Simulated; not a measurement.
# AlN: 5 runs along one coordinate

System: AlN (Pm, 8 atoms in the cell).
Method: DFT LDA, scalar-relativistic, plane waves, PAW, PAW set soft_1, no spin polarisation.

The 5 runs differ only in the geometry, by a shift of atoms along one path in a fixed cell. The shift s is measured from run 3: Al1 moves along the Cartesian direction (1.00, 0.00, 0.00). The structure derives from a Materials Project entry.

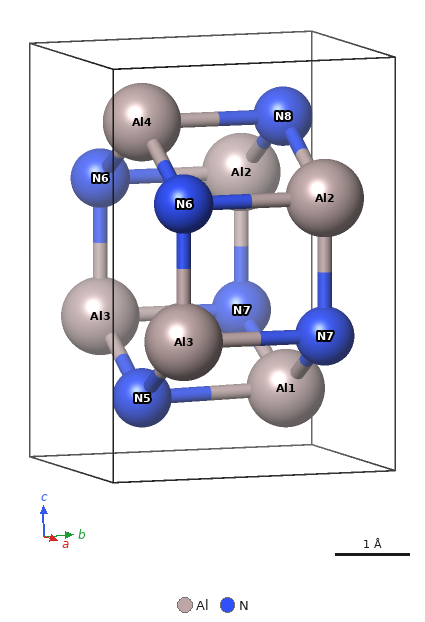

Figure 1. The structure of run 3 (ball-and-stick view of the cell of the calculation, seen slightly off an axis; atoms are numbered from 1 in the order of the input). An atom can appear more than once, as a periodic image.

## Input of run 3
```yaml
crystal:
  lattice:
    - [-1.6378403119, 2.8368226349, 0.0]
    - [0.0, 0.0, 4.1006264518]
    - [4.9135209358, 2.8368226349, 0.0]
  atoms:
    - { symbol: Al, position: [0.5327831564, 0.75, 0.1775943855] }
    - { symbol: Al, position: [1.0, 0.75, 0.6666666667] }
    - { symbol: Al, position: [0.0, 0.25, 0.3333333333] }
    - { symbol: Al, position: [0.5, 0.25, 0.8333333333] }
    - { symbol: "N", position: [0.5, 0.25, 0.1666666667] }
    - { symbol: "N", position: [1.0, 0.25, 0.6666666667] }
    - { symbol: "N", position: [0.0, 0.75, 0.3333333333] }
    - { symbol: "N", position: [0.5, 0.75, 0.8333333333] }
basis:
  ecutwfc: 420
kpoints:
  mp_grid: { grid: [8, 6, 4] }
hamiltonian:
  xc: lda
  pseudopotentials: { kind: paw, paw: { folder: soft_1 } }
scf:
  occupations: { method: gaussian, width: 0.05 }
output:
  forces: true
  stress: true
  eigenvalues: true
```

Command:
```bash
dft run input.yaml --threads 2 --pin off --max-ram 4096MiB --backend cpu --events-out ev --progress --plain --runs-dir out
```

Lattice vectors (Å) and fractional positions of run 3:
```
  -1.637840    2.836823    0.000000
   0.000000    0.000000    4.100626
   4.913521    2.836823    0.000000
Al  0.532783  0.750000  0.177594
Al  1.000000  0.750000  0.666667
Al  0.000000  0.250000  0.333333
Al  0.500000  0.250000  0.833333
N   0.500000  0.250000  0.166667
N   1.000000  0.250000  0.666667
N   0.000000  0.750000  0.333333
N   0.500000  0.750000  0.833333
```

Run 2 differs from it as follows:
```diff
-    - { symbol: Al, position: [0.5327831564, 0.75, 0.1775943855] }
+    - { symbol: Al, position: [0.5517105205, 0.75, 0.1586670213] }
```

## Results, with one run withheld

| run | shift s of Al1 (Å) | free energy per atom, from the lowest run given (meV) | pressure (GPa) | gap on the mesh (eV) | force along the path (eV/Å) |
| --- | --- | --- | --- | --- | --- |
| 1 | −0.2480 | 54.95 | 2.59 | 3.31 | 4.051 |
| 2 | −0.1240 | ? | ? | ? | ? |
| 3 | 0.0000 | 0.00 | 0.78 | 3.57 | −0.258 |
| 4 | 0.1240 | 18.51 | 1.25 | 3.40 | −2.140 |
| 5 | 0.2480 | 67.36 | 2.68 | 3.16 | −4.221 |

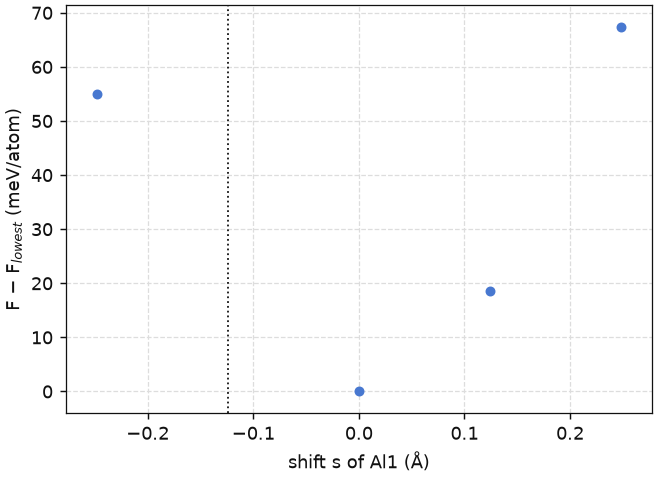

Figure 2. Free energy per atom of the runs given; the dotted line marks run 2.

Estimate the energy of run 2 from the others.

A quadratic polynomial in the coordinate, fitted to the 4 runs given, misses them by at most 0.07 meV per atom. With x = s − 0.0310, it reads F = 1.7845 + 86.694 x + 993.62 x² (meV per atom). At run 2 it gives 12.22 meV per atom, and the run itself gives 10.96. The slope of the fit gives a force −dF/ds of 1.771 eV/Å along the path (summed over the atoms that move), and the printed forces give 1.710 eV/Å. The fit has its minimum at s = −0.0126 Å. The fit misses that run by 1.26 meV per atom. The gap on the mesh lies between 3.16 eV (run 5) and 3.57 eV (run 3); run 2 has 3.55 eV. These are gaps of this functional on this mesh, which can miss the band edges; they aren't the measured gap.

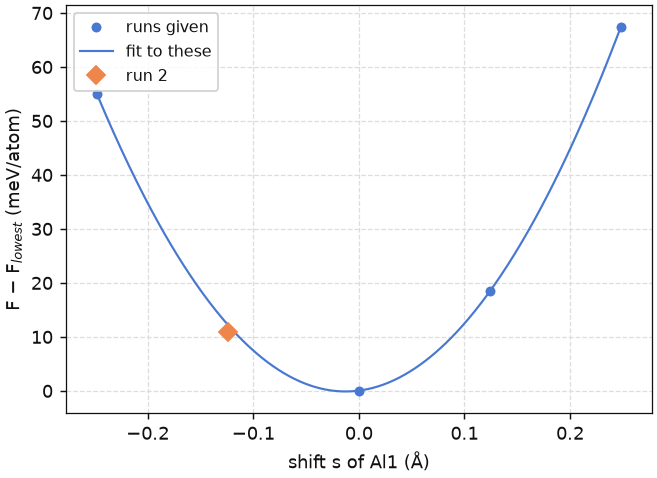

Figure 3. The fit and the withheld run.

## Output, shortened to warnings, some set-up lines, iterations and results (run 2)
```
Warning: [file] the record states the generating functional pbe (its physics header spells it `PBE`), which answers neither for hamiltonian.xc's functional nor for the lda family's — results may be inconsistent (PPs are generated against a specific XC)
Warning: [file] the record states the generating functional pbe (its physics header spells it `PBE`), which answers neither for hamiltonian.xc's functional nor for the lda family's — results may be inconsistent (PPs are generated against a specific XC)
Basis set: ecut = 420 eV, 1469 PW (Γ)
Symmetry: 2 space group operations
k-points: 72 of 192 (time reversal used)
Initial density: superposition of atomic densities (chi_scale 0.1, normalization cell, long waves kept (reshape's long-wave potential 0.01 eV rms))
[...]
SCF iter   1: F=—  HF=-3564.468680 eV  |F-HF|=—  |Δ(HF+E_count)|=         —  Δρ=1.39e-1  dr2=1.76e1  ethr=3.10e-3  ⟨swp⟩=7.1  Hψ=8954  notcnv=0
SCF iter   2: F=—  HF=-3558.728686 eV  |F-HF|=—  |Δ(HF+E_count)|=    5.74e0  Δρ=3.47e-2  dr2=6.30e-1  ethr=3.10e-3  ⟨swp⟩=3.1  Hψ=4113  notcnv=0  defer=268
SCF iter   3: F=—  HF=-3558.481376 eV  |F-HF|=—  |Δ(HF+E_count)|=   2.47e-1  Δρ=1.32e-2  dr2=7.49e-2  ethr=1.97e-3  ⟨swp⟩=1.0  Hψ=1860  notcnv=0  defer=268
SCF iter   4: F=—  HF=-3558.449752 eV  |F-HF|=—  |Δ(HF+E_count)|=   3.16e-2  Δρ=5.00e-4  dr2=1.73e-4  ethr=2.34e-4  ⟨swp⟩=2.3  Hψ=2013  notcnv=0  defer=268
SCF iter   5: F=—  HF=-3558.449761 eV  |F-HF|=—  |Δ(HF+E_count)|=   9.91e-6  Δρ=1.79e-4  dr2=7.82e-5  ethr=5.41e-7  ⟨swp⟩=2.0  Hψ=2552  notcnv=0  defer=124
SCF iter   6: F=—  HF=-3558.449737 eV  |F-HF|=—  |Δ(HF+E_count)|=   2.40e-5  Δρ=4.60e-5  dr2=1.05e-6  ethr=2.44e-7  ⟨swp⟩=2.0  Hψ=2337  notcnv=0  defer=124
SCF iter   7: F=-3558.449737 eV  HF=-3558.449737 eV  |F-HF|=1.15e-8  |Δ(HF+E_count)|=   3.50e-7  Δρ=8.63e-6  dr2=2.86e-8  ethr=3.13e-10  ⟨swp⟩=10.8  Hψ=8323  notcnv=0
SCF 1 converged in 7 iterations: F = -3558.449737 eV  dr2 = 2.86e-8
SCF converged after 7 iterations
Free energy (F): -3558.449737 eV
Harris-Foulkes:  -3558.449737 eV  (|F-HF|=1.15e-8)
Internal energy: -3558.449737 eV  (E = F + TS)
E sigma→0 (E₀):  -3558.449737 eV
Fermi energy:    10.960577 eV
--- Per-component energies (eV) ---
  E_band       = 84.908039
  E_kinetic    = 635.819765
  E_local      = -803.024803  (includes V_loc(G=0)·N_el)
  E_nonlocal   = 184.626626
  E_hartree    = 300.410824
  E_xc         = -395.485620
  E_vxc        = -431.367218  (∫ρ·V_xc dr)
  E_paw        = -2258.172095  (= ΣΔE_a)
  E_vpaw       = -101.969837  (= ΣTr[D̂ρ^β])
  E_aug_tail   = 0.003513  (compensation charges beyond the density's cutoff)
  E_ewald      = -1223.170989
  E_core_change = 0.543042  (= ΣΔE_core)
  E_smearing   = -0.000000  (= −TS)
  E_closure    = 0.000000  (closes the sum)
  Σ components = -3558.449737   (vs F -3558.449737, Δ=0.00e0)
--- Forces (eV/Å), atoms counted from 1 ---
  atom   1  Al     1.71030401    -2.26133036    -0.00000000
  atom   2  Al    -0.28435300    -0.08091985     0.00000000
  atom   3  Al    -0.17032308     0.33614765     0.00000000
  atom   4  Al     0.03191940    -0.12815425    -0.00000000
  atom   5  N     -0.38737456     0.23403445     0.00000000
  atom   6  N      0.07002452     0.06803744    -0.00000000
  atom   7  N     -0.58193472     1.81013944     0.00000000
  atom   8  N     -0.38825986     0.02204434     0.00000000
  max |Σ_I F_I| component: 2.70e-6 eV/Å
--- Stress (GPa, compression-positive) ---
       -1.437583       2.543900       0.000000
        2.543899       5.037530      -0.000000
        0.000000      -0.000000       0.020364
  P = ⅓ Tr σ = 1.2068 GPa (12.068 kbar)
```

The program warns: the PAW datasets were made with another functional.

Cost: 5 timed runs behind this (LDA single point; inputs of 8 atoms) needed 10 to 11 s of wall time each (median 11 s), on 2 threads of Arm Neoverse N1. The hosts were shared, so the times are rough. The program was a development build.
